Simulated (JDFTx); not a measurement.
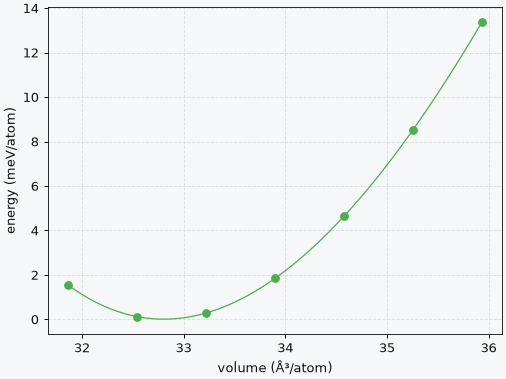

Plotted: energy against volume for NaI, space group Fm-3m (No. 225).

The given structure:
```xyz
2
Lattice="0.0000 3.2364 3.2364 3.2364 0.0000 3.2364 3.2364 3.2364 0.0000" Properties=species:S:1:pos:R:3 pbc="T T T"
I     3.2364    3.2364    3.2364
Na    0.0000    0.0000    0.0000
```

How it was computed, with JDFTx 1.7.0 (patched build): plane-wave DFT, no spin polarisation; energies at scaled volumes of the given cell, shape and fractions fixed, counted from the fit's minimum, third-order Birch-Murnaghan fit. Level: PBEsol.

| setting | value |
| --- | --- |
| k mesh | 7×7×7 |
| occupations | Fermi–Dirac |
| smearing width | 0.05 eV |
| potentials | PseudoDojo SR PBEsol 0.4.1 standard |
| wave cutoff | 1197 eV |
| density cutoff | 9578 eV |

This calculation gives: equilibrium volume 32.80 Å³/atom and bulk modulus 17.2 GPa.

Now I is replaced by H on all its sites, which gives NaH in the same structure. The second calculation uses k mesh 9×9×9. How do these quantities change?

The equilibrium volume falls from 32.80 to 13.77 Å³/atom (−58 %) and the bulk modulus rises from 17.2 to 23.9 GPa (+39 %).

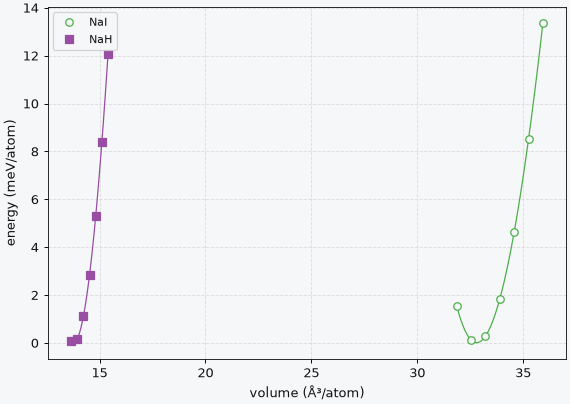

The two results together.

V0 and the bulk modulus come from third-order Birch–Murnaghan fits.
